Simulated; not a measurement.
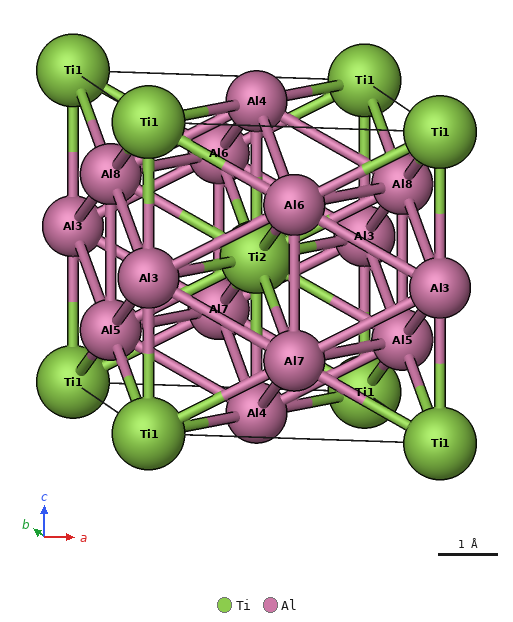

Fig. 1: The input geometry (ball-and-stick view of the cell of the calculation, seen slightly off an axis; atoms are numbered from 1 in the order of the input). An atom can appear more than once, as a periodic image.

**Run report: TiAl3, single-point calculation**

System: TiAl3 (I4/mmm, 8 atoms in the cell).
Method: DFT PBE, scalar-relativistic, plane waves, PAW, no spin polarisation.

The structure derives from a Materials Project entry. It belongs to a series of runs on one base structure; here: the perfect crystal in a cell of 8 atoms. Figures and captions count atoms from 1; the log counts them from 0 in places.

## What the program printed
```
Engine: dft, x86_64-unknown-linux-gnu
Pseudopotentials: kind: paw
Pseudopotential: Ti, paw, valence charge 12, recommended cutoff 420 eV (normal), Ti.paw
Pseudopotential: Al, paw, valence charge 3, recommended cutoff 420 eV (normal), Al.paw
Functional definition: PBE
  parameter kappa = 0.804
  parameter beta = 0.06672455060314922
  exchange = pbe_x(kappa = kappa, mu = beta*pi^2/3)
  correlation = pbe_c(beta = beta)
Crystal: 8 atoms, lattice volume = 127.503 Å³
Basis set: ecut = 420 eV, 2525 PW (Γ), exchange–correlation on 72×72×80 points (8 copies of the dense FFT grid, shifted against one another)
Bands: 29, of which v1, the nominal top of the filled ones, is band 21 counted from 1 (20 counted from 0)
Symmetry: 16 space group operations
Space group: I4/mmm (ITA 139), of the structure as read, at distance tolerance 5.0e-5 Å
k-points: 36 of 180
Non-local potential: Ti, projectors of the file, l = 0: 3, l = 1: 2, l = 2: 3, l = 3: 1
Non-local potential: Al, projectors of the file, l = 0: 2, l = 1: 2, l = 2: 1
PAW form: soft (Blöchl's): semilocal exchange-correlation on the pseudo side does not see the compensation charge
PAW one-centre angular grid: Ti, 590 points (default); XC on 64 Gauss nodes
PAW one-centre angular grid: Al, 110 points (default); XC on 64 Gauss nodes
Initial density: superposition of atomic densities (neutral atoms: chi_scale 0, normalization atom), corrected by the library's trained network
Initial wavefunctions: pseudopotential atomic-orbital guess
Functional: x = pbe(κ = 0.804, μ = 0.2195149727645171), c = pbe(β = 0.06672455060314922)
SCF iter   1: F=—  HF=-8227.534628 eV  |F-HF|=—  |Δ(HF+E_count)|=         —  Δρ=3.32e-3  dr2=2.03e-2  ethr=1.77e-3  ⟨swp⟩=6.4  Hψ=5122  notcnv=0
preconditioner: auto → Kerker (q_TF=auto, 2.267 Å⁻¹)  [metal: Δε(μ)=0.009 eV  Ē_g=5.286 eV  σ=0.100 eV  W_gap=0.05  n_scr=20 (ndim 8)  ℏωp=16.8 eV  f_vac=0.000  D(μ)=3.28/eV (n_scr^D=20)]
SCF iter   2: F=—  HF=-8227.532181 eV  |F-HF|=—  |Δ(HF+E_count)|=   2.45e-3  Δρ=1.62e-3  dr2=4.73e-3  ethr=4.82e-5  ⟨swp⟩=1.0  Hψ=1333  notcnv=0  defer=1
SCF iter   3: F=—  HF=-8227.531708 eV  |F-HF|=—  |Δ(HF+E_count)|=   4.74e-4  Δρ=3.44e-4  dr2=1.47e-4  ethr=1.13e-5  ⟨swp⟩=2.0  Hψ=1218  notcnv=0  defer=1
SCF iter   4: F=—  HF=-8227.531691 eV  |F-HF|=—  |Δ(HF+E_count)|=   1.70e-5  Δρ=1.10e-4  dr2=2.36e-5  ethr=3.50e-7  ⟨swp⟩=2.1  Hψ=1302  notcnv=0  defer=1
SCF iter   5: F=—  HF=-8227.531585 eV  |F-HF|=—  |Δ(HF+E_count)|=   1.05e-4  Δρ=1.25e-5  dr2=1.70e-7  ethr=5.61e-8  ⟨swp⟩=2.0  Hψ=1240  notcnv=0  defer=1
SCF iter   6: F=-8227.531585 eV  HF=-8227.531585 eV  |F-HF|=1.78e-9  |Δ(HF+E_count)|=   4.83e-9  Δρ=3.45e-6  dr2=1.02e-8  ethr=2.38e-10  ⟨swp⟩=10.9  Hψ=6059  notcnv=0
SCF 1 converged in 6 iterations: F = -8227.531585 eV  dr2 = 1.02e-8
  greatest PAW one-centre occupation: 0.999 electrons in one spin orbital (limit 2), on the Ti atom at site 1 (counted from 0), in its partial waves of l = 0
```

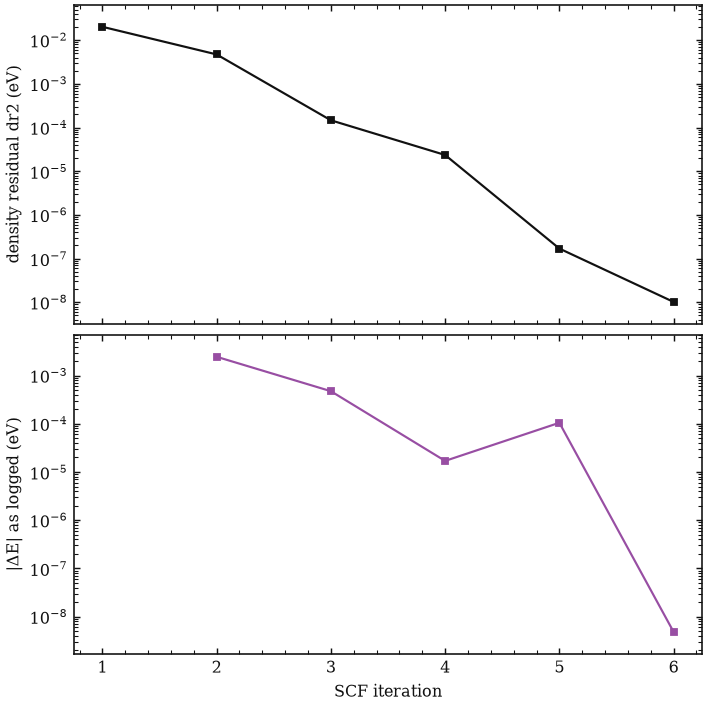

Fig. 2: Convergence of the self-consistent field: density residual dr2 and size of the energy change against the SCF iteration. The residual falls at every step.

```
SCF converged after 6 iterations
Free energy (F): -8227.531585 eV
Harris-Foulkes:  -8227.531585 eV  (|F-HF|=1.78e-9)
Internal energy: -8227.514925 eV  (E = F + TS)
E sigma→0 (E₀):  -8227.523255 eV
Entropy (-TS):   -0.016660 eV (-2.083 meV/atom)
Fermi energy:    9.476076 eV
--- Per-component energies (eV) ---
  E_band       = -309.272012
  E_kinetic    = 686.001837
  E_local      = -2393.457371  (includes V_loc(G=0)·N_el)
  E_nonlocal   = 80.302524
  E_hartree    = 1052.298112
  E_xc         = -435.671420
  E_vxc        = -420.726500  (∫ρ·V_xc dr)
  E_paw        = -4901.212234  (= ΣΔE_a)
  E_vpaw       = -365.990838  (= ΣTr[D̂ρ^β])
  E_aug_tail   = 0.000233  (compensation charges beyond the density's cutoff)
  E_ewald      = -2315.776607
  E_smearing   = -0.016660  (= −TS)
  E_closure    = 0.000000  (closes the sum)
  Σ components = -8227.531585   (vs F -8227.531585, Δ=0.00e0)
--- Forces (eV/Å), atoms counted from 1 ---
  atom   1  Ti    -0.00000000     0.00000000     0.00000000
  atom   2  Ti    -0.00000000     0.00000000     0.00000000
  atom   3  Al    -0.00000000     0.00000000    -0.00000000
  atom   4  Al    -0.00000000     0.00000000    -0.00000000
  atom   5  Al     0.00000000    -0.00000000     0.00000000
  atom   6  Al     0.00000000     0.00000000     0.00000000
  atom   7  Al     0.00000000     0.00000000     0.00000000
  atom   8  Al     0.00000000     0.00000000     0.00000000
  max |Σ_I F_I| component: 1.39e-17 eV/Å
--- Stress (GPa, compression-positive) ---
       -0.045934       0.115305       0.000000
        0.115305      -0.045934       0.000000
       -0.000000      -0.000000      -0.035088
  P = ⅓ Tr σ = -0.0423 GPa (-0.423 kbar)
--- Band table (eV; the first three rows and the last of 36) ---
  k-point 0: bands = ["-46.9947", "-46.9928", "-23.3418", "-23.3326", "-23.3230", "-23.3130", "-23.2247", "-23.2217", "-0.3924", "3.7214", "4.1036", "4.5374", "6.0474", "6.7466", "6.7977", "6.9898", "7.8520", "7.9517", "7.9731", "8.2679", "8.6038", "9.6897", "11.2121", "11.3360", "11.3418", "11.3693", "11.4951", "11.7349", "12.2177"]
  k-point 1: bands = ["-46.9945", "-46.9929", "-23.3416", "-23.3295", "-23.3262", "-23.3137", "-23.2244", "-23.2220", "-0.1872", "2.6486", "4.2675", "5.2570", "6.3477", "6.6269", "6.9029", "7.0866", "7.5937", "7.6466", "8.0717", "8.5123", "8.5302", "9.4685", "10.6908", "10.9922", "11.3504", "11.3536", "11.7135", "12.3487", "12.5405"]
  k-point 2: bands = ["-46.9940", "-46.9934", "-23.3388", "-23.3329", "-23.3232", "-23.3171", "-23.2237", "-23.2227", "0.4182", "1.3899", "4.7469", "5.4923", "5.9709", "6.7397", "7.3201", "7.4655", "7.5196", "7.5768", "8.0698", "8.4289", "8.4874", "8.5758", "11.0000", "11.1258", "11.3439", "11.5631", "11.5880", "12.5948", "12.6287"]
  k-point 35: bands = ["-46.9940", "-46.9934", "-23.3360", "-23.3291", "-23.3267", "-23.3200", "-23.2253", "-23.2234", "1.5168", "2.4160", "3.0535", "3.7184", "5.0764", "5.6427", "5.8170", "6.3178", "8.6700", "8.8491", "9.2862", "9.3213", "9.4568", "9.9738", "10.3763", "10.8232", "11.0116", "11.0167", "11.6898", "12.6372", "13.6674"]
```

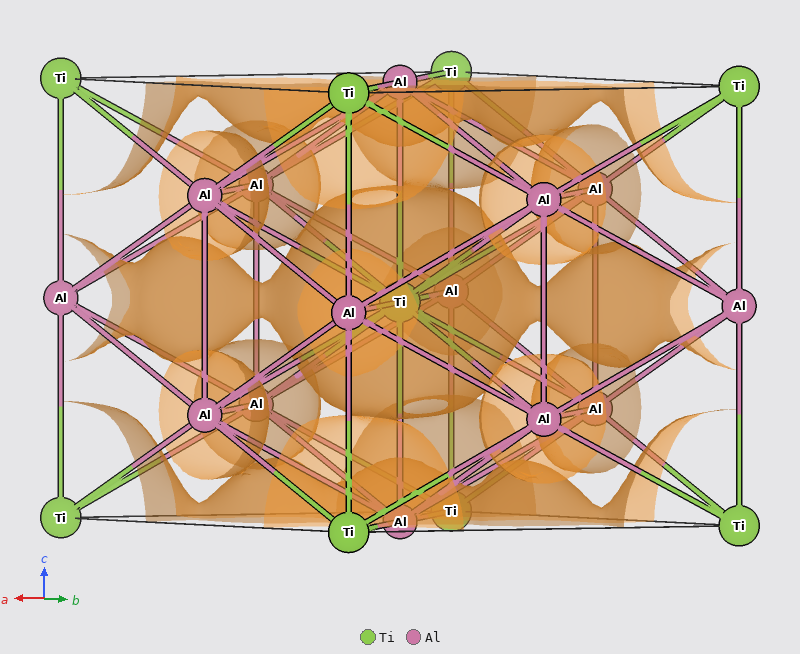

Fig. 3: Isosurface of the electron localisation function at 0.45 (orange), seen at an oblique angle. Only the valence region is drawn (cores and ρ < 0.01 e/Å³ removed). Sticks mark near contacts. The outline is the calculation cell. Values along some short contacts: Ti–Al (2.72 Å): the ELF is about 0.35 at the midpoint (metallic bonding. Al–Al (2.72 Å): the ELF peaks at about 0.70 between the atoms. In a PAW calculation such maps are meaningful between the atoms, not at the nuclei.

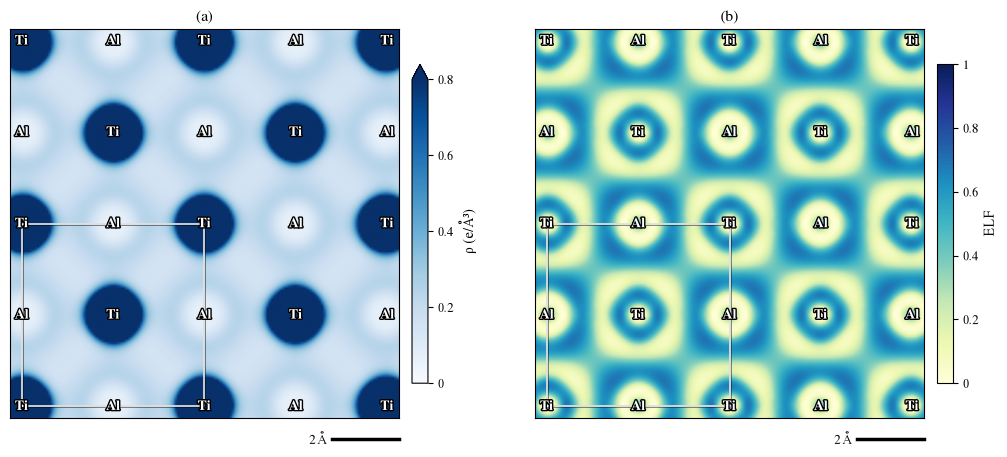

Fig. 4: (a) valence electron density; (b) ELF on the (11̄0) plane of the calculation cell. Ti–Al (2.72 Å): ρ is about 0.23 e/Å³ halfway; the ELF is about 0.35 at the midpoint, which marks metallic bonding. Away from the nuclei the density in this plane falls to 0.15 e/Å³ at its lowest. The strong features right at Ti lie inside the PAW spheres (semicore, d or f shells) and say nothing about bonding.

The run was set up as follows.

## The input
```yaml
crystal:
  lattice:
    - [1.9226734293, -1.9226734293, 4.3114047964]
    - [1.9226734293, -1.9226734293, -4.3114047964]
    - [3.8453468587, 3.8453468587, 0.0]
  atoms:
    - { symbol: Ti, position: [0.0, 0.0, 0.0] }
    - { symbol: Ti, position: [0.5, 0.5, 0.5] }
    - { symbol: Al, position: [0.0, 0.0, 0.5] }
    - { symbol: Al, position: [0.5, 0.5, 0.0] }
    - { symbol: Al, position: [0.0, 0.5, 0.25] }
    - { symbol: Al, position: [0.5, 0.0, 0.75] }
    - { symbol: Al, position: [0.5, 0.0, 0.25] }
    - { symbol: Al, position: [0.0, 0.5, 0.75] }
basis:
  ecutwfc: 420
  xc_grid: 2
kpoints:
  mp_grid: { grid: [6, 6, 5], shift: [0.5, 0.5, 0.0] }
hamiltonian:
  xc: pbe
scf:
  occupations: { method: gaussian, width: 0.1 }
output:
  forces: true
  stress: true
  eigenvalues: true
  write_density: true
  write_potential: true
  elf: true
  volumetric_format: npy
```

Command:
```bash
dft run input.yaml --threads 4 --pin off --max-ram 10240MiB --backend cpu --events-out ev --progress --plain --runs-dir out
```

## Summary

```tsv
quantity	value
outcome	converged
space group (tolerance 0.01 Å)	I4/mmm (139)
electrons treated	42
free energy	−8227.5316 eV
Fermi energy	9.476 eV
gap on the k-point mesh	none (metallic)
pressure	−0.04 GPa
largest force (length of the vector)	under 0.001 eV/Å
hardware	4 threads of Intel Xeon @ 2.50GHz (Skylake/Cascade Lake), 189 GiB of memory available, shared host
wall time	5 s (CPU time 17 s)
peak memory	0.52 GiB
```
